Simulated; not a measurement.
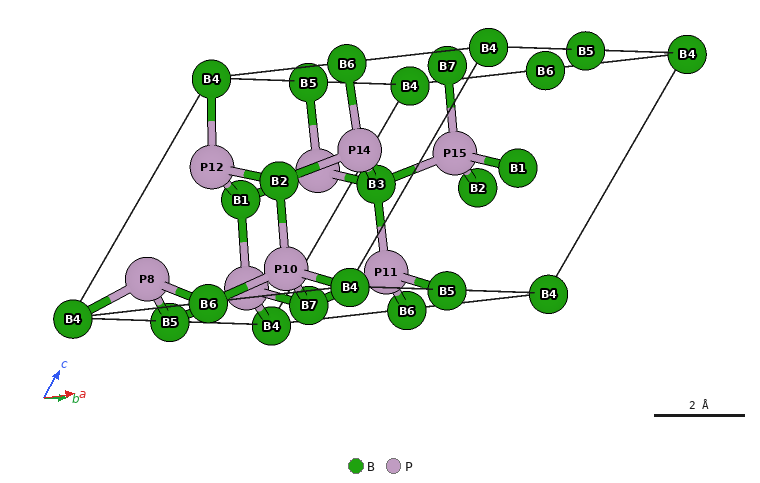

*The structure as given in the input (ball-and-stick view of the cell of the calculation, seen at an oblique angle; atoms are numbered from 1 in the order of the input).*

Near neighbours in the crystal (not all of them lie inside the picture): B has 4 P at 1.97 to 1.98 Å; P has 3 B at 1.98 Å; P has 4 B at 1.97 to 1.98 Å.

Run report: B$_{7}$P$_{8}$ (charge −3), nudged elastic band (part 1 of 2)

The run: nudged elastic band of B$_{7}$P$_{8}$ (defect cell, 15 atoms in the cell, total charge −3). Method and program: DFT PBEsol, scalar-relativistic, plane waves, PAW, no spin polarisation.

The structure derives from an entry of the Crystallography Open Database. It belongs to a series of runs on one base structure; here: band between the two ends. Figures and captions count atoms from 1; the log counts them from 0 in places.

### The input
```yaml
crystal:
  lattice:
    - [0.0, 4.5201727734, -4.5201727734]
    - [4.5201727734, 4.5201727734, 0.0]
    - [4.5201727734, 0.0, -4.5201727734]
  atoms:
    - { symbol: B, position: [0.0057281594, 0.4942718406, 0.5057281594] }
    - { symbol: B, position: [0.4942718406, 0.0057281594, 0.5057281594] }
    - { symbol: B, position: [0.4942718406, 0.4942718406, 0.5057281594] }
    - { symbol: B, position: [0.0057281594, 0.0057281594, 0.9942718406] }
    - { symbol: B, position: [0.0057281594, 0.4942718406, 0.9942718406] }
    - { symbol: B, position: [0.4942718406, 0.0057281594, 0.9942718406] }
    - { symbol: B, position: [0.5, 0.5, 1.0] }
    - { symbol: P, position: [0.116830892, 0.116830892, 0.1495073241] }
    - { symbol: P, position: [0.1221018092, 0.6259660636, 0.1259660636] }
    - { symbol: P, position: [0.6259660636, 0.1221018092, 0.1259660636] }
    - { symbol: P, position: [0.6259660636, 0.6259660636, 0.1259660636] }
    - { symbol: P, position: [0.116830892, 0.116830892, 0.616830892] }
    - { symbol: P, position: [0.116830892, 0.6495073241, 0.616830892] }
    - { symbol: P, position: [0.6495073241, 0.116830892, 0.616830892] }
    - { symbol: P, position: [0.6259660636, 0.6259660636, 0.6221018092] }
total_charge: -3
basis:
  ecutwfc: 420
kpoints:
  mp_grid: { grid: [4, 4, 4] }
hamiltonian:
  xc: pbesol
scf:
  occupations: { method: gaussian, width: 0.05 }
output:
  forces: true
neb:
  images: 7
  f_tol: 0.05
  max_iterations: 60
  order_check: false
  final_atoms:
    - { symbol: B, position: [0.0057281484, -0.0057281484, 0.5057281484] }
    - { symbol: B, position: [0.4942718516, -0.0057281484, 0.5057281484] }
    - { symbol: B, position: [0.4942718516, 0.5057281484, 0.5057281484] }
    - { symbol: B, position: [0.0057281484, -0.0057281484, 0.9942718516] }
    - { symbol: B, position: [0.0057281484, 0.5057281484, 0.9942718516] }
    - { symbol: B, position: [0.5, 0.0, 1.0] }
    - { symbol: B, position: [0.4942718516, 0.5057281484, 0.9942718516] }
    - { symbol: P, position: [0.1221018789, 0.1259660404, 0.1259660404] }
    - { symbol: P, position: [0.1168307422, 0.6168307422, 0.1495077733] }
    - { symbol: P, position: [0.6259660404, 0.1259660404, 0.1259660404] }
    - { symbol: P, position: [0.6259660404, 0.6221018789, 0.1259660404] }
    - { symbol: P, position: [0.1168307422, 0.1495077733, 0.6168307422] }
    - { symbol: P, position: [0.1168307422, 0.6168307422, 0.6168307422] }
    - { symbol: P, position: [0.6259660404, 0.1259660404, 0.6221018789] }
    - { symbol: P, position: [0.6495077733, 0.6168307422, 0.6168307422] }
  climbing: immediate
```

Machine: 4 threads of Arm Neoverse V2, 24 GiB of memory available, shared host.

Run as:
```bash
dft run input.yaml --threads 4 --pin off --max-ram 9216MiB --backend cpu --events-out ev --progress --plain --runs-dir out
```

### Log
```
Warning: neb: disabling space-group detection — the band's intermediate images generally break the endpoint symmetry, so no spatial operation reduces the k-mesh or symmetrises the density, except that a semilocal band can use its path's symmetry ahead of convergence; time reversal is kept, so that k and −k are solved as one point where they differ and the mesh holds both, and exact exchange and, on two spinor components, a DFT+U term hold to it where the run has them: on two components no moment then forms, and a state that bears one, which a typed moment (crystal.atoms[].spin; refused beside efield: under a hybrid functional) reaches, can lie lower, under hf by electronvolts; crystal.symmetry.detect: false (a key that needs symmetry detection or time reversal refuses this as the deck is read) with time_reversal: false beside it drops time reversal too
Engine: dft, aarch64-unknown-linux-gnu
Pseudopotentials: kind: paw
Pseudopotential: B, paw, valence charge 3, recommended cutoff 420 eV (normal), B.paw
Pseudopotential: P, paw, valence charge 5, recommended cutoff 420 eV (normal), P.paw
Functional definition: PBEsol
  exchange = pbesol_x
  correlation = pbesol_c
parallel-image band execution: 4 concurrent image workers
NEB image 0
Crystal: 15 atoms, lattice volume = 184.712 Å³
Basis set: ecut = 420 eV, 3695 PW (Γ), exchange–correlation on 90×90×90 points (8 copies of the dense FFT grid, shifted against one another)
Bands: 47, of which v1, the nominal top of the filled ones, is band 32 counted from 1 (31 counted from 0)
Symmetry: 1 space group operations
k-points: 36 of 64 (time reversal used)
Non-local potential: B, projectors of the file, l = 0: 2, l = 1: 2, l = 2: 1
Non-local potential: P, projectors of the file, l = 0: 2, l = 1: 2, l = 2: 2
PAW form: soft (Blöchl's): semilocal exchange-correlation on the pseudo side does not see the compensation charge
PAW frozen core: B, regenerated for the run's functional, and the local potential with it (the file was generated under x = pbe(κ = 0.804, μ = 0.2195149727645171), c = pbe(β = 0.06672455060314922))
PAW frozen core: P, regenerated for the run's functional, and the local potential with it (the file was generated under x = pbe(κ = 0.804, μ = 0.2195149727645171), c = pbe(β = 0.06672455060314922))
PAW one-centre angular grid: B, 110 points (default); XC on 64 Gauss nodes
PAW one-centre angular grid: P, 110 points (default); XC on 64 Gauss nodes
Initial density: superposition of atomic densities (neutral atoms scaled as one to the charged cell's electrons: chi_scale 0, normalization atom), corrected by the library's trained network
Initial wavefunctions: pseudopotential atomic-orbital guess
Functional: x = pbesol(κ = 0.804, μ = 0.12345679012345678), c = pbesol(β = 0.046)
SCF iter   1: F=—  HF=-6964.914010 eV  |F-HF|=—  |Δ(HF+E_count)|=         —  Δρ=2.21e-2  dr2=2.92e0  ethr=1.77e-3  ⟨swp⟩=8.2  Hψ=9145  notcnv=0  defer=44
preconditioner: auto → Kerker (q_TF=auto, 2.287 Å⁻¹)  [metal: Δε(μ)=0.049 eV  Ē_g=10.402 eV  σ=0.050 eV  W_gap=0.47  n_scr=26 (ndim 8)  ℏωp=21.9 eV  f_vac=0.000  D(μ)=1.39/eV (n_scr^D=0)]
SCF iter   2: F=—  HF=-6964.344032 eV  |F-HF|=—  |Δ(HF+E_count)|=   5.70e-1  Δρ=1.32e-2  dr2=1.22e0  ethr=1.77e-3  ⟨swp⟩=2.1  Hψ=2426  notcnv=0  defer=251
preconditioner: auto → Resta (q_TF=auto, 2.287 Å⁻¹)  ε∞=5.4  [insulator: Δε(μ)=0.168 eV  Ē_g=10.397 eV  σ=0.050 eV  W_gap=0.85  n_scr=26 (ndim 8)  ℏωp=21.9 eV  f_vac=0.000  D(μ)=1.49/eV (n_scr^D=8)  ε∞_Penn≈5.4]
SCF iter   3: F=—  HF=-6963.948323 eV  |F-HF|=—  |Δ(HF+E_count)|=   3.96e-1  Δρ=3.57e-3  dr2=2.17e-2  ethr=1.77e-3  ⟨swp⟩=3.3  Hψ=2621  notcnv=0  defer=251
SCF iter   4: F=—  HF=-6963.944664 eV  |F-HF|=—  |Δ(HF+E_count)|=   3.66e-3  Δρ=1.03e-3  dr2=2.62e-3  ethr=3.40e-5  ⟨swp⟩=2.5  Hψ=3116  notcnv=0  defer=302
SCF iter   5: F=—  HF=-6963.944420 eV  |F-HF|=—  |Δ(HF+E_count)|=   2.45e-4  Δρ=1.66e-4  dr2=9.22e-5  ethr=4.09e-6  ⟨swp⟩=3.0  Hψ=2527  notcnv=0  defer=302
SCF iter   6: F=—  HF=-6963.944474 eV  |F-HF|=—  |Δ(HF+E_count)|=   5.41e-5  Δρ=4.37e-5  dr2=5.47e-6  ethr=1.44e-7  ⟨swp⟩=2.0  Hψ=2264  notcnv=0  defer=302
SCF iter   7: F=—  HF=-6963.944473 eV  |F-HF|=—  |Δ(HF+E_count)|=   2.64e-7  Δρ=1.05e-5  dr2=2.90e-7  ethr=8.55e-9  ⟨swp⟩=2.1  Hψ=2307  notcnv=0  defer=302
SCF iter   8: F=-6963.944474 eV  HF=-6963.944474 eV  |F-HF|=1.80e-9  |Δ(HF+E_count)|=   2.70e-8  Δρ=2.30e-6  dr2=1.27e-8  ethr=1.56e-10  ⟨swp⟩=5.0  Hψ=5675  notcnv=0
SCF 1 converged in 8 iterations: F = -6963.944474 eV  dr2 = 1.27e-8
  greatest PAW one-centre occupation: 0.791 electrons in one spin orbital (limit 2), on the P atom at site 7 (counted from 0), in its partial waves of l = 0
NSCF: frozen V_eff on 36 k-points
NEB image 8
SCF iter   1: F=—  HF=-6964.914113 eV  |F-HF|=—  |Δ(HF+E_count)|=         —  Δρ=2.21e-2  dr2=2.92e0  ethr=1.77e-3  ⟨swp⟩=8.2  Hψ=9153  notcnv=0  defer=42
SCF iter   2: F=—  HF=-6964.344001 eV  |F-HF|=—  |Δ(HF+E_count)|=   5.70e-1  Δρ=1.32e-2  dr2=1.22e0  ethr=1.77e-3  ⟨swp⟩=2.1  Hψ=2426  notcnv=0  defer=250
SCF iter   3: F=—  HF=-6963.948334 eV  |F-HF|=—  |Δ(HF+E_count)|=   3.96e-1  Δρ=3.57e-3  dr2=2.18e-2  ethr=1.77e-3  ⟨swp⟩=3.3  Hψ=2621  notcnv=0  defer=250
SCF iter   4: F=—  HF=-6963.944670 eV  |F-HF|=—  |Δ(HF+E_count)|=   3.66e-3  Δρ=1.02e-3  dr2=2.62e-3  ethr=3.40e-5  ⟨swp⟩=2.5  Hψ=3116  notcnv=0  defer=301
SCF iter   5: F=—  HF=-6963.944423 eV  |F-HF|=—  |Δ(HF+E_count)|=   2.47e-4  Δρ=1.67e-4  dr2=9.24e-5  ethr=4.09e-6  ⟨swp⟩=3.0  Hψ=2525  notcnv=0  defer=301
SCF iter   6: F=—  HF=-6963.944474 eV  |F-HF|=—  |Δ(HF+E_count)|=   5.11e-5  Δρ=4.40e-5  dr2=5.58e-6  ethr=1.44e-7  ⟨swp⟩=2.0  Hψ=2263  notcnv=0  defer=301
SCF iter   7: F=—  HF=-6963.944473 eV  |F-HF|=—  |Δ(HF+E_count)|=   2.74e-7  Δρ=1.06e-5  dr2=2.95e-7  ethr=8.73e-9  ⟨swp⟩=2.1  Hψ=2307  notcnv=0  defer=301
SCF iter   8: F=-6963.944474 eV  HF=-6963.944474 eV  |F-HF|=3.55e-9  |Δ(HF+E_count)|=   2.80e-8  Δρ=2.42e-6  dr2=1.49e-8  ethr=1.56e-10  ⟨swp⟩=5.0  Hψ=5680  notcnv=0
SCF 2 converged in 8 iterations: F = -6963.944474 eV  dr2 = 1.49e-8
[... from here on the iterations of each SCF are left out, up to the last one ...]
NSCF: frozen V_eff on 36 k-points
NEB end point (image 0): max|allowed force component| = 3.228e-3 eV/Å (the criterion of neb.relax_end_points is 1.000e-2)
NEB end point (image 8): max|allowed force component| = 3.237e-3 eV/Å (the criterion of neb.relax_end_points is 1.000e-2)
NEB image 1
preconditioner: auto → Resta (q_TF=auto, 2.287 Å⁻¹)  ε∞=5.5  [insulator: Δε(μ)=0.058 eV  Ē_g=10.346 eV  σ=0.050 eV  W_gap=0.57  n_scr=26 (ndim 8)  ℏωp=21.9 eV  f_vac=0.000  D(μ)=1.83/eV (n_scr^D=8)  ε∞_Penn≈5.5]
preconditioner: auto → Kerker (q_TF=auto, 2.287 Å⁻¹)  [metal: Δε(μ)=0.053 eV  Ē_g=10.333 eV  σ=0.050 eV  W_gap=0.50  n_scr=26 (ndim 8)  ℏωp=21.9 eV  f_vac=0.000  D(μ)=3.33/eV (n_scr^D=14)]
SCF 3 converged in 8 iterations: F = -6962.414614 eV  dr2 = 3.09e-8
NEB image 2
preconditioner: auto → Resta (q_TF=auto, 2.287 Å⁻¹)  ε∞=5.6  [insulator: Δε(μ)=0.097 eV  Ē_g=10.238 eV  σ=0.050 eV  W_gap=0.79  n_scr=26 (ndim 8)  ℏωp=21.9 eV  f_vac=0.000  D(μ)=1.71/eV (n_scr^D=8)  ε∞_Penn≈5.6]
preconditioner: auto → Kerker (q_TF=auto, 2.287 Å⁻¹)  [metal: Δε(μ)=0.039 eV  Ē_g=10.235 eV  σ=0.050 eV  W_gap=0.38  n_scr=26 (ndim 8)  ℏωp=21.9 eV  f_vac=0.000  D(μ)=2.36/eV (n_scr^D=14)]
SCF 4 converged in 8 iterations: F = -6955.834717 eV  dr2 = 8.66e-8
NEB image 3
preconditioner: auto → Resta (q_TF=auto, 2.287 Å⁻¹)  ε∞=5.6  [insulator: Δε(μ)=0.070 eV  Ē_g=10.155 eV  σ=0.050 eV  W_gap=0.54  n_scr=26 (ndim 8)  ℏωp=21.9 eV  f_vac=0.000  D(μ)=1.23/eV (n_scr^D=0)  ε∞_Penn≈5.6]
preconditioner: auto → Kerker (q_TF=auto, 2.287 Å⁻¹)  [metal: Δε(μ)=0.023 eV  Ē_g=10.158 eV  σ=0.050 eV  W_gap=0.26  n_scr=26 (ndim 8)  ℏωp=21.9 eV  f_vac=0.000  D(μ)=2.30/eV (n_scr^D=14)]
SCF 5 converged in 8 iterations: F = -6941.838767 eV  dr2 = 4.43e-8
NEB image 4
preconditioner: auto → LDOS  [metal: Δε(μ)=0.018 eV  Ē_g=10.346 eV  σ=0.050 eV  W_gap=0.20  n_scr=26 (ndim 8)  ℏωp=21.9 eV  f_vac=0.031  D(μ)=2.86/eV (n_scr^D=14)  β→1.0]
preconditioner: auto → Resta (q_TF=auto, 2.287 Å⁻¹)  ε∞=5.0  [insulator: Δε(μ)=0.189 eV  Ē_g=10.987 eV  σ=0.050 eV  W_gap=0.50  n_scr=26 (ndim 8)  ℏωp=21.9 eV  f_vac=0.000  D(μ)=1.42/eV (n_scr^D=0)  ε∞_Penn≈5.0  β→0.5]
SCF 6 converged in 9 iterations: F = -6932.353368 eV  dr2 = 5.72e-8
NEB image 5
SCF 7 converged in 8 iterations: F = -6941.838807 eV  dr2 = 4.44e-8
NEB image 6
preconditioner: auto → Kerker (q_TF=auto, 2.287 Å⁻¹)  [metal: Δε(μ)=0.039 eV  Ē_g=10.234 eV  σ=0.050 eV  W_gap=0.38  n_scr=26 (ndim 8)  ℏωp=21.9 eV  f_vac=0.000  D(μ)=2.36/eV (n_scr^D=14)]
SCF 8 converged in 8 iterations: F = -6955.834744 eV  dr2 = 8.60e-8
NEB image 7
SCF 9 converged in 8 iterations: F = -6962.414621 eV  dr2 = 2.98e-8
NEB iter   1: max|band force component| = 1.205e2 eV/Å  barrier→ = 31.5911 eV  barrier← = 31.5911 eV  CI = image 4  Δτ_max = 0.1904 Å  (73 SCF iters)
NEB image 1
Initial density: handed on by an earlier stage of this run
Initial wavefunctions: those handed on with the density
preconditioner: auto → Kerker (q_TF=auto, 2.287 Å⁻¹)  [metal: Δε(μ)=0.016 eV  Ē_g=10.339 eV  σ=0.050 eV  W_gap=0.18  n_scr=26 (ndim 8)  ℏωp=21.9 eV  f_vac=0.000  D(μ)=4.04/eV (n_scr^D=26)]
SCF 10 converged in 7 iterations: F = -6963.145501 eV  dr2 = 2.10e-8
NEB image 2
preconditioner: auto → Kerker (q_TF=auto, 2.287 Å⁻¹)  [metal: Δε(μ)=0.012 eV  Ē_g=10.279 eV  σ=0.050 eV  W_gap=0.14  n_scr=26 (ndim 8)  ℏωp=21.9 eV  f_vac=0.000  D(μ)=2.74/eV (n_scr^D=14)]
preconditioner: auto → Resta (q_TF=auto, 2.287 Å⁻¹)  ε∞=5.5  [insulator: Δε(μ)=0.063 eV  Ē_g=10.282 eV  σ=0.050 eV  W_gap=0.63  n_scr=26 (ndim 8)  ℏωp=21.9 eV  f_vac=0.000  D(μ)=2.52/eV (n_scr^D=14)  ε∞_Penn≈5.5]
SCF 11 converged in 7 iterations: F = -6960.528182 eV  dr2 = 4.36e-8
NEB image 3
preconditioner: auto → Kerker (q_TF=auto, 2.287 Å⁻¹)  [metal: Δε(μ)=0.044 eV  Ē_g=10.198 eV  σ=0.050 eV  W_gap=0.45  n_scr=26 (ndim 8)  ℏωp=21.9 eV  f_vac=0.000  D(μ)=2.19/eV (n_scr^D=14)]
preconditioner: auto → Resta (q_TF=auto, 2.287 Å⁻¹)  ε∞=5.6  [insulator: Δε(μ)=0.065 eV  Ē_g=10.203 eV  σ=0.050 eV  W_gap=0.64  n_scr=26 (ndim 8)  ℏωp=21.9 eV  f_vac=0.000  D(μ)=2.34/eV (n_scr^D=14)  ε∞_Penn≈5.6]
SCF 12 converged in 8 iterations: F = -6956.617441 eV  dr2 = 1.61e-8
NEB image 4
preconditioner: auto → Kerker (q_TF=auto, 2.287 Å⁻¹)  [metal: Δε(μ)=0.031 eV  Ē_g=10.145 eV  σ=0.050 eV  W_gap=0.33  n_scr=26 (ndim 8)  ℏωp=21.9 eV  f_vac=0.000  D(μ)=3.73/eV (n_scr^D=14)]
SCF 13 converged in 8 iterations: F = -6954.276702 eV  dr2 = 2.03e-8
NEB image 5
SCF 14 converged in 8 iterations: F = -6956.617478 eV  dr2 = 1.46e-8
NEB image 6
SCF 15 converged in 7 iterations: F = -6960.528203 eV  dr2 = 4.36e-8
NEB image 7
SCF 16 converged in 7 iterations: F = -6963.145508 eV  dr2 = 2.04e-8
NEB iter   2: max|band force component| = 3.756e1 eV/Å  barrier→ = 9.6678 eV  barrier← = 9.6678 eV  CI = image 4  Δτ_max = 0.1478 Å  (52 SCF iters)
[... from here on the SCF iterations and repeated set-up lines of each step are left out, up to the last step ...]
NEB image 1
SCF 17 converged in 7 iterations: F = -6963.473231 eV  dr2 = 5.77e-9
NEB image 2
SCF 18 converged in 7 iterations: F = -6962.086214 eV  dr2 = 2.30e-8
NEB image 3
SCF 19 converged in 7 iterations: F = -6959.639715 eV  dr2 = 4.89e-8
NEB image 4
SCF 20 converged in 7 iterations: F = -6958.101674 eV  dr2 = 4.99e-8
NEB image 5
SCF 21 converged in 7 iterations: F = -6959.639678 eV  dr2 = 4.73e-8
NEB image 6
SCF 22 converged in 7 iterations: F = -6962.086202 eV  dr2 = 2.34e-8
NEB image 7
SCF 23 converged in 7 iterations: F = -6963.473233 eV  dr2 = 5.86e-9
NEB iter   3: max|band force component| = 2.027e1 eV/Å  barrier→ = 5.8428 eV  barrier← = 5.8428 eV  CI = image 4  Δτ_max = 0.1571 Å  (49 SCF iters)
NEB image 1
SCF 24 converged in 6 iterations: F = -6963.548923 eV  dr2 = 1.72e-8
NEB image 2
SCF 25 converged in 7 iterations: F = -6962.584405 eV  dr2 = 9.58e-9
NEB image 3
SCF 26 converged in 7 iterations: F = -6961.167662 eV  dr2 = 2.19e-8
NEB image 4
SCF 27 converged in 7 iterations: F = -6960.329055 eV  dr2 = 3.11e-8
NEB image 5
SCF 28 converged in 7 iterations: F = -6961.167720 eV  dr2 = 2.16e-8
NEB image 6
SCF 29 converged in 7 iterations: F = -6962.584434 eV  dr2 = 9.52e-9
NEB image 7
SCF 30 converged in 6 iterations: F = -6963.548927 eV  dr2 = 1.70e-8
NEB iter   4: max|band force component| = 9.084e0 eV/Å  barrier→ = 3.6154 eV  barrier← = 3.6154 eV  CI = image 4  Δτ_max = 0.1612 Å  (47 SCF iters)
NEB image 1
SCF 31 converged in 6 iterations: F = -6963.578529 eV  dr2 = 1.35e-8
NEB image 2
SCF 32 converged in 6 iterations: F = -6962.673235 eV  dr2 = 8.22e-8
NEB image 3
SCF 33 converged in 7 iterations: F = -6961.575533 eV  dr2 = 1.16e-8
NEB image 4
SCF 34 converged in 7 iterations: F = -6961.047419 eV  dr2 = 7.48e-9
NEB image 5
SCF 35 converged in 7 iterations: F = -6961.575472 eV  dr2 = 1.14e-8
NEB image 6
SCF 36 converged in 6 iterations: F = -6962.673199 eV  dr2 = 8.09e-8
NEB image 7
SCF 37 converged in 6 iterations: F = -6963.578524 eV  dr2 = 1.35e-8
NEB iter   5: max|band force component| = 3.574e0 eV/Å  barrier→ = 2.8971 eV  barrier← = 2.8971 eV  CI = image 4  Δτ_max = 0.1408 Å  (45 SCF iters)
NEB image 1
SCF 38 converged in 5 iterations: F = -6963.602207 eV  dr2 = 4.87e-8
NEB image 2
SCF 39 converged in 6 iterations: F = -6962.671391 eV  dr2 = 5.13e-8
NEB image 3
SCF 40 converged in 7 iterations: F = -6961.694665 eV  dr2 = 1.91e-8
NEB image 4
SCF 41 converged in 7 iterations: F = -6961.257635 eV  dr2 = 4.59e-9
NEB image 5
SCF 42 converged in 7 iterations: F = -6961.694760 eV  dr2 = 1.95e-8
NEB image 6
SCF 43 converged in 6 iterations: F = -6962.671456 eV  dr2 = 5.14e-8
NEB image 7
SCF 44 converged in 5 iterations: F = -6963.602227 eV  dr2 = 4.64e-8
NEB iter   6: max|band force component| = 7.473e-1 eV/Å  barrier→ = 2.6868 eV  barrier← = 2.6868 eV  CI = image 4  Δτ_max = 0.0485 Å  (43 SCF iters)
NEB image 1
SCF 45 converged in 6 iterations: F = -6963.633742 eV  dr2 = 6.25e-9
NEB image 2
SCF 46 converged in 6 iterations: F = -6962.695329 eV  dr2 = 2.07e-8
NEB image 3
SCF 47 converged in 6 iterations: F = -6961.732861 eV  dr2 = 3.15e-8
NEB image 4
SCF 48 converged in 6 iterations: F = -6961.306195 eV  dr2 = 1.46e-8
NEB image 5
SCF 49 converged in 6 iterations: F = -6961.732854 eV  dr2 = 3.13e-8
NEB image 6
SCF 50 converged in 6 iterations: F = -6962.695325 eV  dr2 = 2.05e-8
NEB image 7
SCF 51 converged in 6 iterations: F = -6963.633748 eV  dr2 = 6.36e-9
NEB iter   7: max|band force component| = 3.940e-1 eV/Å  barrier→ = 2.6383 eV  barrier← = 2.6383 eV  CI = image 4  Δτ_max = 0.0140 Å  (42 SCF iters)
NEB image 1
SCF 52 converged in 5 iterations: F = -6963.646610 eV  dr2 = 1.65e-8
NEB image 2
SCF 53 converged in 5 iterations: F = -6962.696131 eV  dr2 = 6.30e-8
NEB image 3
SCF 54 converged in 6 iterations: F = -6961.744647 eV  dr2 = 5.56e-9
NEB image 4
SCF 55 converged in 6 iterations: F = -6961.324072 eV  dr2 = 3.39e-9
NEB image 5
SCF 56 converged in 6 iterations: F = -6961.744696 eV  dr2 = 5.55e-9
NEB image 6
SCF 57 converged in 5 iterations: F = -6962.696169 eV  dr2 = 6.27e-8
NEB image 7
SCF 58 converged in 5 iterations: F = -6963.646621 eV  dr2 = 1.65e-8
NEB iter   8: max|band force component| = 1.861e-1 eV/Å  barrier→ = 2.6204 eV  barrier← = 2.6204 eV  CI = image 4  Δτ_max = 0.0088 Å  (38 SCF iters)
NEB image 1
preconditioner: auto → Kerker (q_TF=auto, 2.287 Å⁻¹)  [metal: Δε(μ)=0.002 eV  Ē_g=10.337 eV  σ=0.050 eV  W_gap=0.02  n_scr=26 (ndim 8)  ℏωp=21.9 eV  f_vac=0.000  D(μ)=1.86/eV (n_scr^D=8)]
SCF 59 converged in 4 iterations: F = -6963.650758 eV  dr2 = 2.78e-8
NEB image 2
preconditioner: auto → Kerker (q_TF=auto, 2.287 Å⁻¹)  [metal: Δε(μ)=0.047 eV  Ē_g=10.282 eV  σ=0.050 eV  W_gap=0.49  n_scr=26 (ndim 8)  ℏωp=21.9 eV  f_vac=0.000  D(μ)=1.97/eV (n_scr^D=8)]
SCF 60 converged in 5 iterations: F = -6962.693890 eV  dr2 = 1.13e-8
NEB image 3
preconditioner: auto → Kerker (q_TF=auto, 2.287 Å⁻¹)  [metal: Δε(μ)=0.052 eV  Ē_g=10.208 eV  σ=0.050 eV  W_gap=0.47  n_scr=26 (ndim 8)  ℏωp=21.9 eV  f_vac=0.000  D(μ)=2.09/eV (n_scr^D=14)]
SCF 61 converged in 5 iterations: F = -6961.748189 eV  dr2 = 7.55e-8
NEB image 4
preconditioner: auto → Resta (q_TF=auto, 2.287 Å⁻¹)  ε∞=5.6  [insulator: Δε(μ)=0.064 eV  Ē_g=10.175 eV  σ=0.050 eV  W_gap=0.58  n_scr=26 (ndim 8)  ℏωp=21.9 eV  f_vac=0.000  D(μ)=0.90/eV (n_scr^D=0)  ε∞_Penn≈5.6]
SCF 62 converged in 5 iterations: F = -6961.328226 eV  dr2 = 3.79e-8
NEB image 5
SCF 63 converged in 5 iterations: F = -6961.748190 eV  dr2 = 7.38e-8
NEB image 6
SCF 64 converged in 5 iterations: F = -6962.693891 eV  dr2 = 1.14e-8
NEB image 7
iter 1 solved again at ethr=1.32e-7 eV; its pass at ethr=3.10e-3 eV (dr2=8.46e-5 eV) is discarded
SCF iter   1: F=—  HF=-6963.650785 eV  |F-HF|=—  |Δ(HF+E_count)|=         —  Δρ=2.51e-4  dr2=9.62e-5  ethr=1.32e-7  ⟨swp⟩=3.3  Hψ=7357  notcnv=0
SCF iter   2: F=—  HF=-6963.650767 eV  |F-HF|=—  |Δ(HF+E_count)|=   1.85e-5  Δρ=1.39e-4  dr2=2.78e-5  ethr=1.32e-7  ⟨swp⟩=1.2  Hψ=1698  notcnv=0
SCF iter   3: F=—  HF=-6963.650760 eV  |F-HF|=—  |Δ(HF+E_count)|=   6.91e-6  Δρ=1.04e-5  dr2=1.80e-7  ethr=4.34e-8  ⟨swp⟩=2.5  Hψ=2572  notcnv=0
SCF iter   4: F=-6963.650760 eV  HF=-6963.650760 eV  |F-HF|=1.22e-8  |Δ(HF+E_count)|=   1.70e-8  Δρ=3.19e-6  dr2=2.77e-8  ethr=1.56e-10  ⟨swp⟩=5.4  Hψ=5417  notcnv=0
SCF 65 converged in 4 iterations: F = -6963.650760 eV  dr2 = 2.77e-8
NEB image 1
NSCF: frozen V_eff on 36 k-points
NEB image 2
NSCF: frozen V_eff on 36 k-points
NEB image 3
NSCF: frozen V_eff on 36 k-points
NEB image 5
NSCF: frozen V_eff on 36 k-points
NEB image 6
NSCF: frozen V_eff on 36 k-points
NEB image 7
NSCF: frozen V_eff on 36 k-points
NEB image 4
NSCF: frozen V_eff on 36 k-points
the search or the solves at the SCF's close seem to have found levels that the self-consistency loop had missed (the run counts 1). By its estimate they hold under 1e-12 electrons; where the run keeps them, the occupations were computed again with them
NEB iter   9: max|band force component| = 1.601e-2 eV/Å  barrier→ = 2.6162 eV  barrier← = 2.6162 eV  CI = image 4  Δτ_max = 0.0000 Å  (33 SCF iters)
```

Cost: the PBEsol path search behind this (15 atoms in its input) took 6.3 min of wall time on 4 threads of Arm Neoverse V2. The machine was shared, and the program was a development build.
